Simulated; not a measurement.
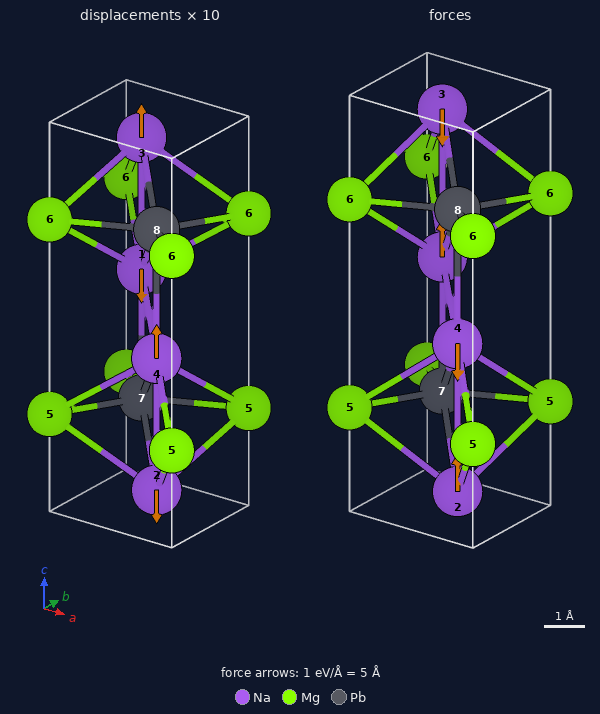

Left: crystalline Na2MgPb (set up in P6_3/mmc) in its unrelaxed database cell, with orange arrows for the displacements applied to it (without the part that the change of the cell carries along). Right: the displaced structure with the computed forces. Besides, the cell is strained by +6.9 % along c and +0.9 % across it (volume +8.8 %). Style: ball-and-stick. Shown: the cell of the calculation, slightly off an axis.

Theory: DFT PBEsol, scalar-relativistic, plane waves, PAW. Settings: plane-wave cutoff 420 eV; k-point mesh 12 × 12 × 4; occupations gaussian; smearing width 0.1 eV; no spin polarisation.

Question: Where do the forces point?

Answer: The Na atoms are displaced by 0.09 Å relative to the cell: Na3 0.09 Å along +c. No relaxation follows. It costs 25.2 meV per atom. Pressure: −0.3 GPa before, −1.5 GPa after. The principal stresses (compression positive) are −2.5 GPa along c and −1.0 GPa across it. The largest forces, 0.2 eV/Å, act on Na1, Na2, Na3 and Na4; on Na1 it points along +c. The forces point straight back along the displacements (cosine −1.00). Near-neighbour distances before and after: Na–Na 3.442 → 3.861 Å, Na–Pb 3.365 → 3.506 Å, Mg–Na 3.416 → 3.548 Å, Na–Pb 3.416 → 3.548 Å. The space group stays P6_3/mmc (No. 194).

Of two timed runs behind this (PBEsol single point; inputs of 8 atoms), the shorter took 35 s of wall time and the longer 45 s, on one thread of Arm Neoverse V2. Launch command: `dft run input.yaml --threads 1 --pin off --max-ram 2560MiB --backend cpu --events-out ev --progress --plain --runs-dir out`. The hosts were shared with other jobs. The program was a development build.
